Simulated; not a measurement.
System: Si$_{6}$GeMo$_{3}$ (slab).

The calculation's input:

```
crystal:
  lattice:
    - [3.1900701769, 0.0, 0.0]
    - [-1.5950350885, 4.2234640975, 0.0]
    - [0.0, 0.0, 26.8870703682]
  atoms:
    - { symbol: Si, position: [0.4298983544, 0.8597967088, 0.3161370832] }
    - { symbol: Mo, position: [0.1426273684, 0.2852547369, 0.3529469045] }
    - { symbol: Si, position: [0.8553563825, 0.710712765, 0.3897567259] }
    - { symbol: Si, position: [0.5725257228, 0.1450514456, 0.4259975806] }
    - { symbol: Mo, position: [0.2844988451, 0.5690762631, 0.4626677078] }
    - { symbol: Si, position: [0.9983956546, 0.996758686, 0.5002320629] }
    - { symbol: Si, position: [0.7135468464, 0.4269292924, 0.5368272752] }
    - { symbol: Mo, position: [0.4216757586, 0.8438466302, 0.5702358155] }
    - { symbol: Si, position: [0.1319138964, 0.2624964825, 0.6037350733] }
    - { symbol: Ge, position: [0.7767948275, 0.5531715564, 0.646134635] }
basis:
  ecutwfc: 420
kpoints:
  mp_grid: { grid: [10, 7, 1] }
hamiltonian:
  xc: pbesol
scf:
  occupations: { method: gaussian, width: 0.1 }
output:
  forces: true
  eigenvalues: true
  write_density: true
  write_potential: true
  elf: true
  volumetric_format: npy
relax:
  adjacent_minimum: "off"
  f_tol: 0.03
  max_steps: 70
  constraints: [{ sites: [0, 1, 2, 3] }]
efield:
  axis: 3
  dipole_correction: true
  ramp_width: 0.04
```

Launched as:

```sh
dft run input.yaml --threads 2 --pin off --max-ram 5120MiB --backend cpu --events-out ev --progress --plain --runs-dir out
```

The fields are those of the run's last geometry, not of the input's.

Relaxed with some atoms held in place (force components of up to 0.9 eV/Å remain on those); computed without spin polarisation.

All numbers below come from DFT PBEsol, scalar-relativistic, plane waves, PAW.

Q: What will maps of the valence pseudo-density and electron localisation function show?

A: Si–Ge (2.51 Å): ρ is about 0.39 e/Å³ halfway; the ELF peaks at about 0.75 in the valence shell of Si, 0.9 Å from its nucleus, and is about 0.60 at the midpoint.
Si–Mo (2.56 Å): the density is about 0.43 e/Å³ at the midpoint; the ELF peaks at about 0.70 in the valence shell of Si, 0.9 Å from its nucleus, and is about 0.40 at the midpoint.
Si–Si (2.57 Å): the density is about 0.36 e/Å³ at the midpoint; the ELF peaks at about 0.70 between the atoms.

Q: Does the calculation make it a metal, or give it a gap?

A: It has no gap at the Fermi level at this level of theory.

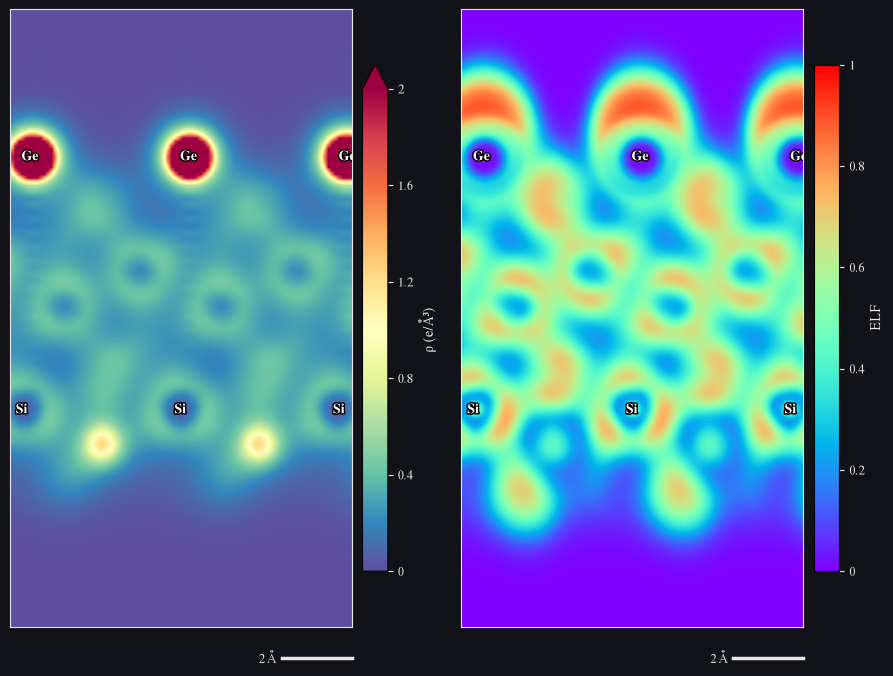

Computed valence pseudo-density and electron localisation function on the (11̄0) plane of the calculation cell, a cut from vacuum to vacuum, in this order. Atoms just off the plane (Si, 0.4 Å away and Mo, 0.9 Å away) can leave unmarked features too.

Timing: the PBEsol relaxation behind this (10 atoms in its input) took 6.5 min on 2 threads of Arm Neoverse V1, with a peak memory of 0.88 GiB. The host was shared, so the time is rough. The program was a development build.
